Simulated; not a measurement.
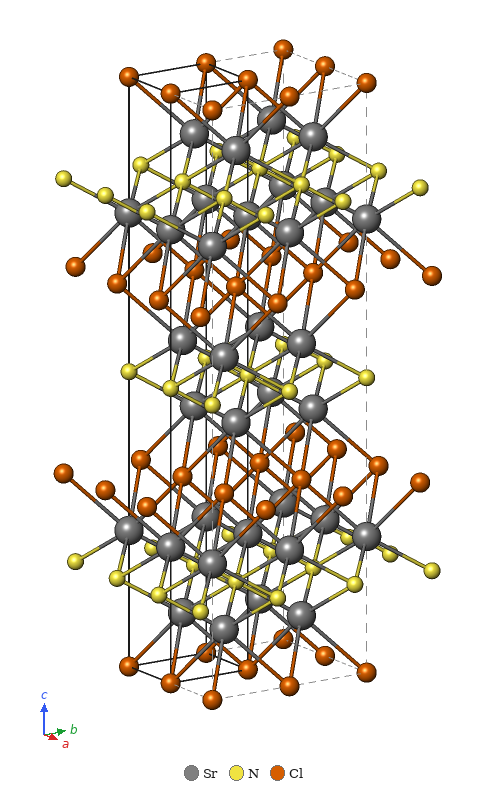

A ball-and-stick rendering, viewed slightly off an axis. Shown are 2×2×1 repeats of the conventional unit cell, one of them outlined in solid lines. Some neighbours outside the box are added.

Sr$_{2}$NCl, space group R-3m (No. 166), a = 3.89 Å, b = 3.89 Å, c = 19.23 Å, α = 90.00°, β = 90.00°, γ = 120.00°.

Theory: DFT LDA, scalar-relativistic, plane waves, PAW. Numerical settings: plane-wave cutoff 420 eV, k-points about 0.16 Å⁻¹ apart, Gaussian smearing of 0.05 eV, no spin polarisation.

How large a gap does the method give, if there is one?

Answer. A semiconductor at this level, with a gap of 1.43 eV on the k-mesh (the true edges may lie between mesh points, so the gap can be somewhat smaller).

Under what pressure is the structure?

Answer. The computed pressure is 1.6 GPa (compressed: it would expand). The stress isn't hydrostatic: its largest component is 5.5 GPa in size.

It goes back to a structure as deposited in the Crystallography Open Database. The cell was then strained or its atoms displaced on purpose. A calculation with the program used it as input.

Cost: the LDA single point behind this (4 atoms in its input) took 24 s of wall time on one thread of Arm Neoverse V1, with a peak memory of 0.48 GiB. Launch command: `dft run input.yaml --threads 1 --pin off --max-ram 2560MiB --backend cpu --events-out ev --progress --plain --runs-dir out`. The host was shared, and the program was a development build.
